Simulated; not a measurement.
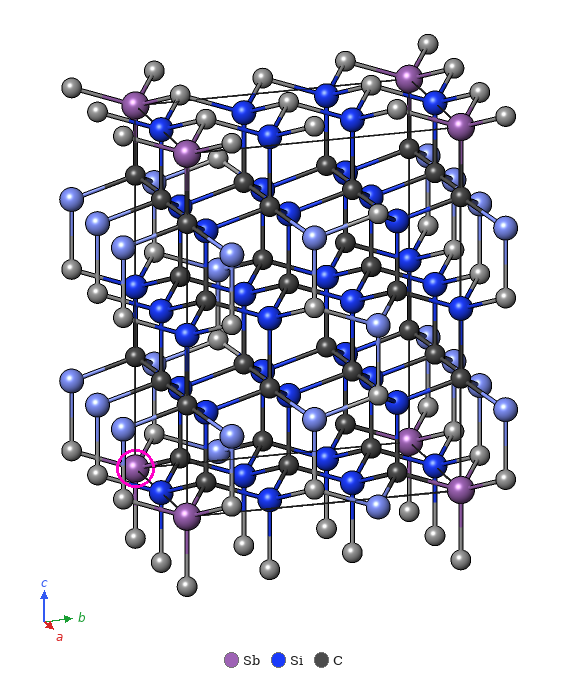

Drawn in the ball-and-stick manner and seen slightly off an axis. Atoms at the boundary of the cell (the run's own, in a reduced setting) (the box) are drawn once for each face, edge or corner they touch. Outside the box, the atoms bonded to those within are drawn, in fainter colours.

The composition is Si$_{23}$SbC$_{24}$.

### What are the neighbours of Si?

Four C in a tetrahedral arrangement.

### Give the element and the coordination of the marked atom.

It is the only antimony atom in the cell, bonded to four C in a tetrahedral arrangement.

### What extended units do the bonds make?

The bonds build a three-dimensional framework.

The starting point was a structure as deposited in the Crystallography Open Database, repeated into a supercell with a point defect put in. Earlier steps of the study may have refined or changed the cell and positions. It went into a calculation with the program.

At this level of theory the cell isn't at rest (compressed, at 11 GPa and force components up to 5.3 eV/Å), so its distances can differ from those at equilibrium, the more so the softer the solid.

Timing: the run behind this (48 atoms in its input) needed 3.3 min of wall time on one thread of Arm Neoverse V1, with a peak memory of 1.3 GiB. The command was `dft run input.yaml --threads 1 --pin off --max-ram 3072MiB --backend cpu --events-out ev --progress --plain --runs-dir out`. The host was shared, so the time is rough. The program was a development build.
